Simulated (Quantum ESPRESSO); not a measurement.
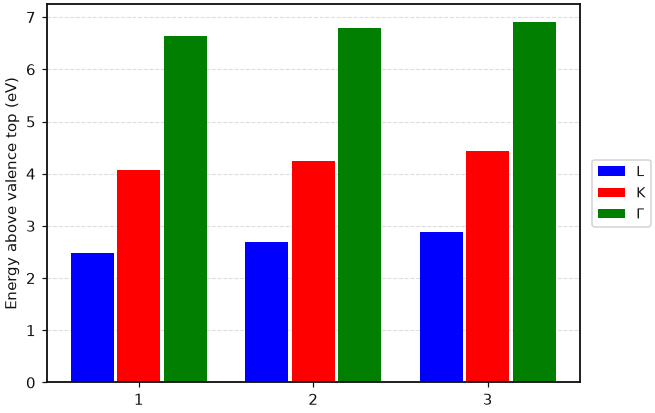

Lowest conduction level at each named k point, counted from the valence-band top at L, by several methods on one cell of rocksalt RbH, space group Fm-3m (No. 225), 2 atoms in the primitive cell; cubic a = 5.914 Å. All runs are without spin-orbit coupling and carry no moments.

Which column is which method? They are LDA, PBE and PBEsol.

1 is LDA; 2 is PBEsol; 3 is PBE.

| method | program | L (eV) | K (eV) | Γ (eV) |
| --- | --- | --- | --- | --- |
| LDA | Quantum ESPRESSO | 2.49 | 4.07 | 6.63 |
| PBEsol | Quantum ESPRESSO | 2.69 | 4.25 | 6.79 |
| PBE | Quantum ESPRESSO | 2.89 | 4.44 | 6.90 |

Does PBEsol shift these levels rigidly from PBE?

The shifts are −0.20 eV at L, −0.19 eV at K and −0.11 eV at Γ, and at points that aren't plotted −0.17 eV (X) and −0.19 eV (W): over the named points that both runs hold, a spread of 0.09 eV on a mean of −0.17 eV, so one shift describes them only roughly.

Settings. LDA: GBRV 1.5 LDA, 8×8×8 k mesh, 612 eV cutoff, Fermi-Dirac smearing of 0.05 eV (Quantum ESPRESSO 7.5). PBEsol: GBRV 1.5 PBEsol, 8×8×8 k mesh, 612 eV cutoff, Fermi-Dirac smearing of 0.05 eV (Quantum ESPRESSO 7.5). PBE: SSSP 1.3 efficiency PBE, 8×8×8 k mesh, 816 eV cutoff, Fermi-Dirac smearing of 0.05 eV (Quantum ESPRESSO 7.5).

LDA, GGA and most meta-GGA functionals understate gaps.

Wall times with 2 atoms in the input: PBEsol single point, 6.2 s on 2 MPI ranks; LDA single point, 6.3 s on 2 MPI ranks; PBE single point, 11 s on one thread. They ran on Arm Neoverse V2. Launch command of the longest: `OMP_NUM_THREADS=1 pw.x -in pw.in > pw.out`. This isn't a like-for-like benchmark. The hosts were shared with other jobs, which can slow a run.
